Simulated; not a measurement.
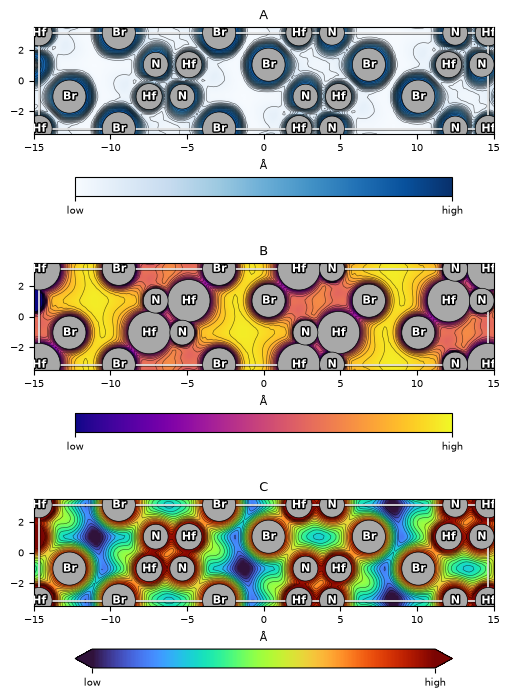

HfBrN: 3 fields on the (110) plane of the conventional cell, with unlabelled colour scales. Grey discs cover the atomic cores.

Space group R-3m; a cell that goes back to a database of computed crystals (as listed there, or changed since), not necessarily the ambient phase.

These are results of DFT PBE+D3(BJ), scalar-relativistic, plane waves, PAW, not measurements.

Q: The panels show electron localisation function, electrostatic potential energy of an electron and valence pseudo-density in some order. Assign them.

A: Panel A: electron localisation function. Panel B: electrostatic potential energy of an electron (low next to the atoms, rising into the space between them). Panel C: valence pseudo-density. From the grid: Hf–Br (2.87 Å): ρ is about 0.26 e/Å³ halfway; the ELF is about 0.35 at the midpoint.
